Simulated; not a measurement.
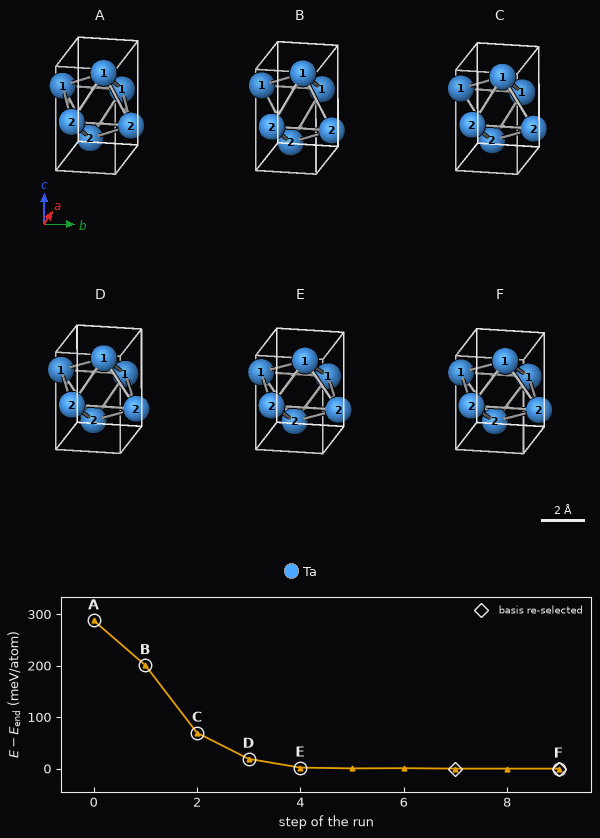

Frames of a relaxation of crystalline Ta (set up in P-1), marked on the history of the run. The picture is a ball-and-stick view of the conventional cell (2 times the calculation's cell), seen from a free direction. Lengths and directions refer to the drawn axes.

The run lets cell and atoms move, from this start: atom 2 moved 0.45 A.

All numbers below come from Kohn-Sham DFT of a periodic cell, PBE, built-in PAW.

Input file:
```yaml
crystal:
  lattice:
    - [2.90037207, 0.0, 0.0]
    - [-1.45018604, 2.5117959, 0.0]
    - [0.0, 0.0, 5.166274]
  atoms:
    - { symbol: Ta, position: [0.58500635, 0.29443166, 0.73213135] }
    - { symbol: Ta, position: [0.41499365, 0.70556834, 0.26786865] }
hamiltonian:
  xc: pbe
  pseudopotentials: { kind: paw }
kpoints:
  mp_grid: { grid: [11, 11, 5] }
scf:
  occupations: { method: fermi_dirac, width: 0.05 }
output:
  forces: true
  stress: true
  eigenvalues: true
relax:
  f_tol: 0.01
  max_steps: 40
  cell: { stress_tol: 0.05, p_target: 5.0 }
```

Run as
```bash
dft run input.yaml --threads 2 --pin off --max-ram 5632MiB --backend cpu --events-out ev --progress --plain --runs-dir out
```

What happens along the run?

Answer. The largest moves relative to the cell, 0.21 Å, are those of Ta1 and Ta2. Ta1 goes along [−2 0 1]. The volume changes by −5.3 %, with a 5.024 → 4.654 Å (−7.4 %), b 2.900 → 3.294 Å (+13.6 %), c 5.166 → 4.651 Å (−10.0 %). Some distances before and after: Ta1–Ta2 4.037 → 3.290 Å, Ta1–Ta2 (another image) 3.793 → 3.290 Å, Ta1–Ta1 2.900 → 3.294 Å, Ta1–Ta2 (another image) 3.159 → 2.850 Å. The space group (tolerance 0.01 Å) goes from P-1 (No. 2) to Im-3m (No. 229). Over 7 accepted moves (9 points after the start) the energy falls by 288 meV per atom. With the target pressure of 5 GPa, the enthalpy E + pV changes by −319 meV per atom. Largest force component: 1.8 eV/Å at the start, 0.00012 eV/Å at the end. The pressure goes from 1.68 to 5.00 GPa. At 2 points the geometry stayed and the basis and grid were re-selected for the new cell (energy shift of 0.8 meV per atom at most each time). Cost: 60 s on 2 threads of Intel(R) Xeon(R) Processor @ 2.70GHz (shared host), peak memory 0.5 GiB. Energy changes below include the shifts from bases selected anew. From step 0 to 1: Ta atoms move most (0.19 Å), volume −3.7 %, energy −86.9 meV per atom. From step 1 to 2: Ta atoms move most (0.19 Å), volume +0.3 %, energy −131 meV per atom. From step 2 to 3: Ta atoms move most (0.03 Å), volume −0.8 %, energy −50.7 meV per atom. From step 3 to 4: Ta atoms move most (0.02 Å), volume −1.3 %, energy −17.0 meV per atom. From step 4 to 9: energy −2.0 meV per atom.
